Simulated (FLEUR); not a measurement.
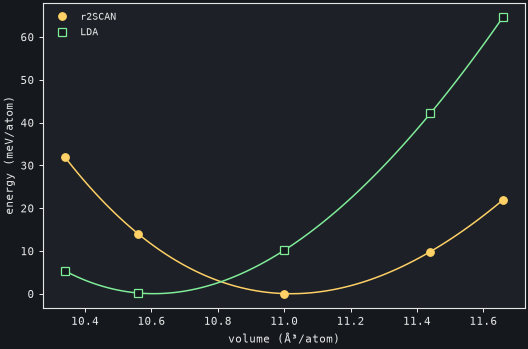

Figure. Energy against volume, with one curve for each functional, for Ni₃Ge (space group Pm-3m).

The fitted equilibrium volumes, smallest first, are LDA 10.607, r2SCAN 11.021 Å³/atom. The fitted bulk moduli, smallest first, are r2SCAN 213.1, LDA 240.0 GPa.

How it was computed, with FLEUR MaX-R8.1 (later development tree): all-electron LAPW DFT, collinear spins; energies at scaled volumes of the given cell, shape and fractions fixed, counted from the fit's minimum, third-order Birch-Murnaghan fit. All runs: collinear spin.

k mesh 8×8×8; occupations Fermi–Dirac; smearing width 0.05 eV; potentials all electron.
